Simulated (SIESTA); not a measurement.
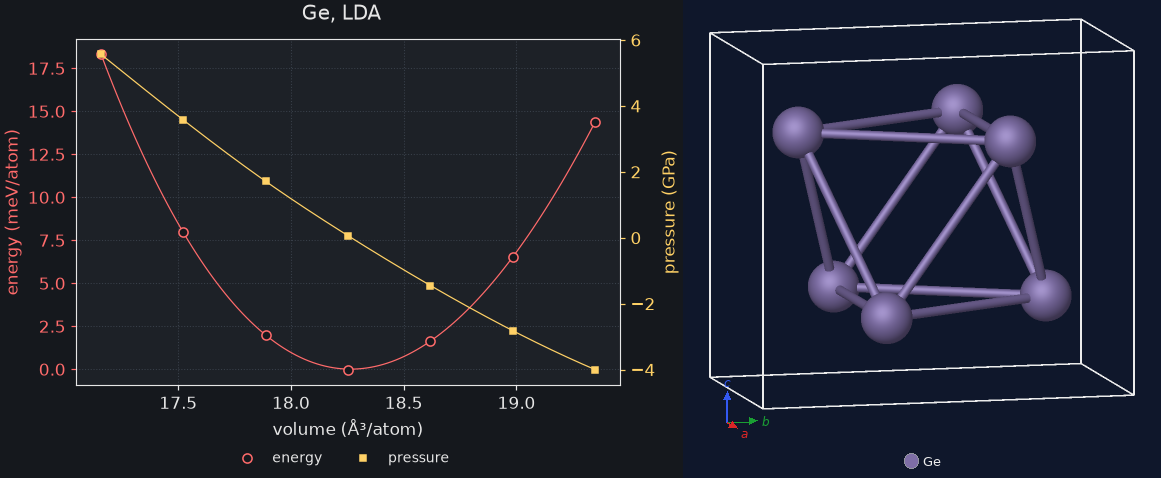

The picture above shows the energy and pressure against volume for Ge, space group Cmcm (No. 63). The conventional cell is drawn beside the plot.

Cell as given: a = 2.991 Å, b = 2.991 Å, c = 4.728 Å, α = 90.00°, β = 90.00°, γ = 120.33°; 2 atoms.

How it was computed, with SIESTA 5.4.2: DFT in numerical atomic orbitals with pseudopotentials, no spin polarisation; energies at scaled volumes of the given cell, shape and fractions fixed, counted from the fit's minimum, third-order Birch-Murnaghan fit. Level: LDA.

```csv
setting,value
k mesh,10×10×6
occupations,Fermi–Dirac
smearing width,0.05 eV
potentials,"PseudoDojo 0.4 standard, converted to PSML, two zetas on semicore shells"
program settings,"basis DZP, mesh cutoff 800 Ry"
```

What equilibrium volume and bulk modulus follow from the curve?

A third-order Birch–Murnaghan fit gives V0 = 18.27 Å³/atom, B0 = 78.8 GPa and B′ = 4.0.

What does the pressure do across the range?

It falls from 5.56 GPa at volume 17.16 Å³/atom to −4.00 GPa at 19.35 Å³/atom, and changes sign near 18.27 Å³/atom.

Limits of the calculation: mulliken charges mean little with such far-reaching orbitals; the atomic fractions, and in a volume scan the shape, are frozen while scaling, which makes layered, chain and framework solids too stiff.

The computed values:

```
volume (Å³/atom)  energy (meV/atom)  pressure (GPa)
           17.16              18.30            5.56
           17.52               7.96            3.57
           17.89               1.98            1.71
           18.25              -0.02            0.06
           18.62               1.63           -1.45
           18.98               6.54           -2.82
           19.35              14.36           -4.00
```

Timing: a run of the LDA equation of state behind this (2 atoms in its input) needed 13 min (wall time) on one thread of Intel Xeon Platinum 8259CL (Skylake/Cascade Lake). The host was shared with other jobs, which can slow a run.
